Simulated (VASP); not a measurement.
**HfH$_{2}$: 7 runs along one coordinate**

System: HfH$_{2}$ (I4/mmm, 3 atoms in the cell).
Method: Kohn-Sham DFT of a periodic cell, PBE, VASP PAW PBE potentials, recommended, no spin polarisation (VASP 6.6.1).

The 7 runs differ only in the geometry, by an even scaling of the cell at fixed fractional positions. The structure derives from an entry of the Crystallography Open Database.

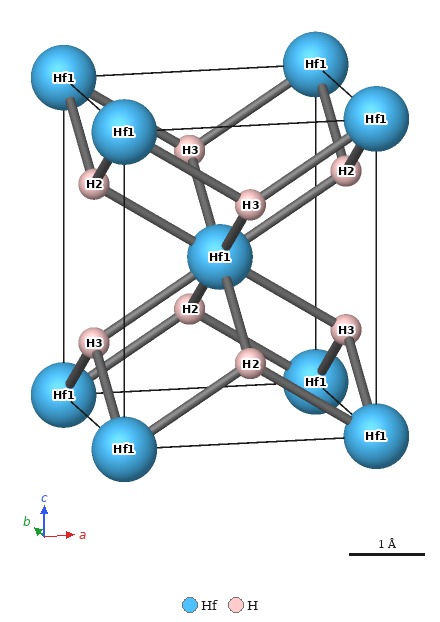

Figure 1. The structure of run 4 (ball-and-stick view of the cell 2 times as large as that of the calculation, set on its symmetry axes, seen slightly off an axis; atoms are numbered from 1 in the order of the input).

**INCAR of run 4**
```
SYSTEM = HfH2
PREC = Accurate
ENCUT = 520
EDIFF = 1E-7
ISMEAR = -1
SIGMA = 0.05
LREAL = .FALSE.
LASPH = .TRUE.
NELM = 80
ALGO = Normal
ISIF = 2
LWAVE = .FALSE.
LCHARG = .TRUE.
GGA = PE
LELF = .TRUE.
LVHAR = .TRUE.
NBANDS = 13
```

**KPOINTS of run 4**
```
Automatic mesh
0
G
  11 11 11
  0 0 0
```

**POSCAR of run 4**
```
HfH2
1.0
   -1.7390000000      1.7390000000      2.1805000000
    1.7390000000     -1.7390000000      2.1805000000
    1.7390000000      1.7390000000     -2.1805000000
Hf H
1 2
Direct
    0.0000000000      0.0000000000      0.0000000000
    0.2500000000      0.7500000000      0.5000000000
    0.7500000000      0.2500000000      0.5000000000
```

Command:
```bash
cat potpaw_PBE.64/Hf_pv/POTCAR potpaw_PBE.64/H/POTCAR > POTCAR
mpirun -np 1 vasp_std > vasp.out
```

Run 5 has the same physical settings and fractional positions; its lattice vectors (Å) are:
```
  -1.750517    1.750517    2.194941
   1.750517   -1.750517    2.194941
   1.750517    1.750517   -2.194941
```

**Results, with one run withheld**

| run | volume per atom (Å³) | free energy per atom, from the lowest run given (meV) | pressure (GPa) |
| --- | --- | --- | --- |
| 1 | 8.265 | 12.17 | 8.78 |
| 2 | 8.440 | 4.37 | 5.09 |
| 3 | 8.616 | 0.44 | 1.74 |
| 4 | 8.792 | 0.00 | −1.28 |
| 5 | 8.968 | ? | ? |
| 6 | 9.144 | 8.33 | −6.50 |
| 7 | 9.320 | 16.52 | −8.74 |

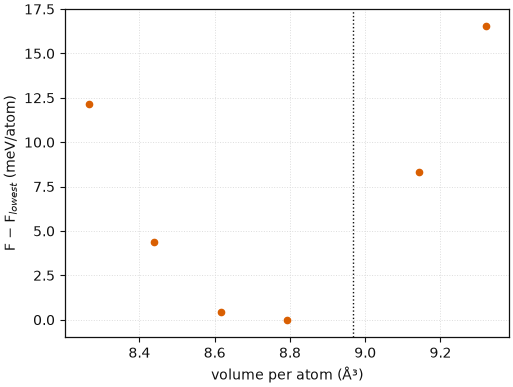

Figure 2. Free energy per atom of the runs given; the dotted line marks run 5.

Fit the runs given and predict run 5.

A cubic polynomial in V^(−2/3) (the Birch–Murnaghan form), fitted to the 6 runs given, misses them by at most 0.01 meV per atom. With x = V^(−2/3) − 0.23551 Å⁻², it reads F = −0.19909 − 136.93 x + 1.6349e+05 x² + 32260 x³ (meV per atom). At run 5 it gives 2.74 meV per atom, and the run itself gives 2.73. The slope of the fit gives a pressure −dF/dV of −3.84 GPa there, and the run prints −4.02 GPa. The two needn't agree exactly: the fit is approximate, and the printed stress carries an error of its own. The fit has its minimum at 8.726 Å³ per atom, where V d²F/dV² gives 149 GPa. Cell shape and fractional positions are held, so this is the stiffness under even scaling; the relaxed bulk modulus wasn't computed.

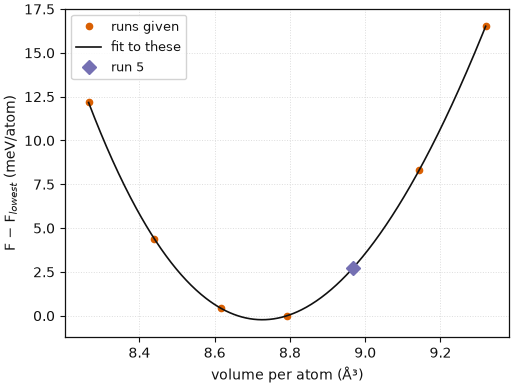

Figure 3. The fit and the withheld run.

**OSZICAR and lines of OUTCAR (run 5)**
```
N       E                     dE             d eps       ncg     rms          rms(c)
DAV:   1     0.159729525553E+02    0.15973E+02   -0.64815E+03  3276   0.852E+02
DAV:   2    -0.184870184695E+02   -0.34460E+02   -0.33319E+02  4088   0.181E+02
DAV:   3    -0.193483063096E+02   -0.86129E+00   -0.85856E+00  4031   0.201E+01
DAV:   4    -0.193520398111E+02   -0.37335E-02   -0.37332E-02  3702   0.164E+00
DAV:   5    -0.193520641773E+02   -0.24366E-04   -0.24366E-04  4080   0.114E-01    0.449E+01
DAV:   6    -0.183575359590E+02    0.99453E+00   -0.64789E-01  3496   0.630E+00    0.285E+01
DAV:   7    -0.181752784996E+02    0.18226E+00   -0.88347E-01  3656   0.712E+00    0.548E+00
DAV:   8    -0.181378576841E+02    0.37421E-01   -0.17213E-01  3436   0.331E+00    0.283E+00
DAV:   9    -0.181341072682E+02    0.37504E-02   -0.99508E-03  3651   0.861E-01    0.613E-01
DAV:  10    -0.181340451525E+02    0.62116E-04   -0.13080E-03  4024   0.269E-01    0.288E-01
DAV:  11    -0.181340493023E+02   -0.41498E-05   -0.33359E-05  3799   0.503E-02    0.768E-02
DAV:  12    -0.181340490437E+02    0.25857E-06   -0.20294E-06  4133   0.108E-02    0.310E-02
DAV:  13    -0.181340491916E+02   -0.14789E-06   -0.74516E-07  3651   0.694E-03    0.188E-03
DAV:  14    -0.181340491708E+02    0.20761E-07   -0.18950E-08  1998   0.126E-03
   1 F= -.18134049E+02 E0= -.18131586E+02  d E =-.492734E-02
[... from OUTCAR:]
  free energy    TOTEN  =       -18.13404917 eV
  energy without entropy =      -18.12912183  energy(sigma->0) =      -18.13158550
 E-fermi :   5.2857     XC(G=0): -11.3097     alpha+bet :-11.9708
  free  energy   TOTEN  =       -18.1340491708 eV
  energy  without entropy=      -18.1291218347  energy(sigma->0) =      -18.13158550
```

Notes: Spin–orbit coupling is left out, which matters for Hf.

Wall time of the runs with 3 atoms in the input: PBE single point, 72 s; PBE equation of state (6 runs), 55 s to 1.7 min each. They ran on one MPI rank of AMD EPYC 7R43 (Zen 3). The times give a sense of scale, and aren't a controlled comparison. The hosts were shared with other jobs.
